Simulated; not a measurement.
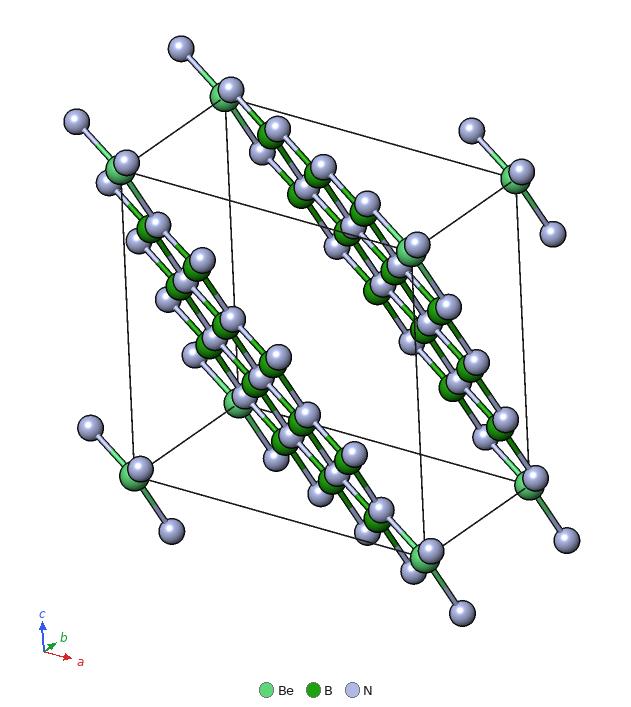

The crystal in a ball-and-stick representation, seen slightly off an axis. The outline marks the simulation cell. Some neighbours outside the box are added.

Cell dimensions are a = 6.660 Å, b = 6.660 Å, c = 6.660 Å, α = 97.63°, β = 97.63°, γ = 97.63°.

The composition is BeB$_{15}$N$_{16}$.

Q: Give the coordination environment of B.

A: Each B has three N in a trigonal planar arrangement at about 1.4 to 1.5 Å.

Q: What is the coordination of Be?

A: Three N in a trigonal planar arrangement at about 1.5 Å.

Q: How far does the bonding extend?

A: The bonds build BeB15N16 layers parallel to (111).

The structure comes from a structure listed in the Materials Project, repeated into a supercell with a point defect put in. The atoms were relaxed in a fixed cell with the program, DFT PBE+D3(BJ), scalar-relativistic, plane waves, PAW.

The PBE+D3(BJ) relaxation behind this (32 atoms in its input) took 5.4 s of wall time on 4 threads of AMD EPYC 9R45 (Zen 5), with a peak memory of 0.84 GiB. The host was shared, and the program was a development build.
